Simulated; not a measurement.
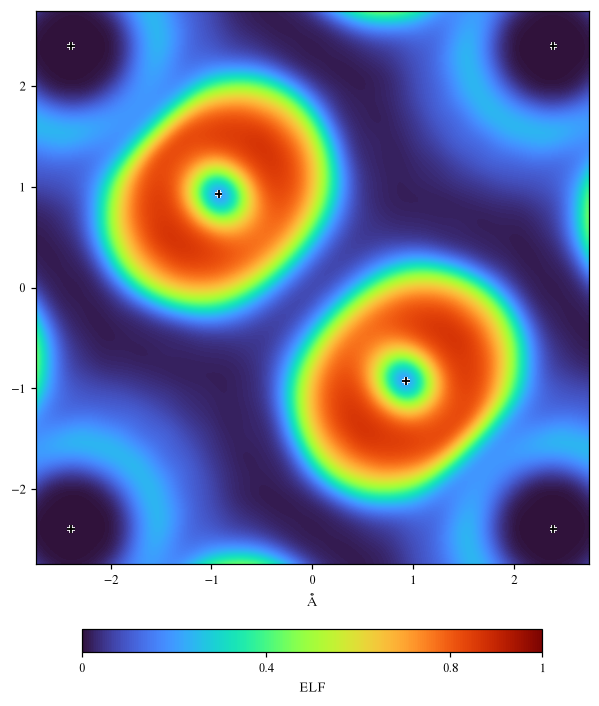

The ELF on a plane through atoms (crosses mark nuclei in the plane).

All numbers below come from Kohn-Sham DFT of a periodic cell, PBE with D4, built-in PAW.

Candidates:
A. Ir, a = 2.72 Å, b = 2.72 Å, c = 4.42 Å, α = 90.00°, β = 90.00°, γ = 120.00°. Space group P6₃/mmc; a cell that goes back to a database of computed crystals (as listed there, or changed since), not necessarily the ambient phase.
B. SnO2, a = 4.79 Å, b = 4.79 Å, c = 3.23 Å, α = 90.00°, β = 90.00°, γ = 90.00°. Space group P4₂/mnm; a cell that goes back to a database of computed crystals (as listed there, or changed since), not necessarily the ambient phase.

Q: Which candidate gave the map?

A: Candidate B: SnO2 on the (001) plane of the conventional cell, which holds Sn and O. Sn–O (2.07 Å): the ELF peaks at about 0.80 in the valence shell of O, 0.6 Å from its nucleus, and is about 0.25 at the midpoint: no shared electron pair shows on this line.

Of two timed runs behind this (PBE+D4 cell relaxation; inputs of 2 to 6 atoms), the shorter took 35 s of wall time and the longer 57 s, on 2 threads of Intel Xeon at 2.7 GHz. The hosts were shared, and the program was a development build.
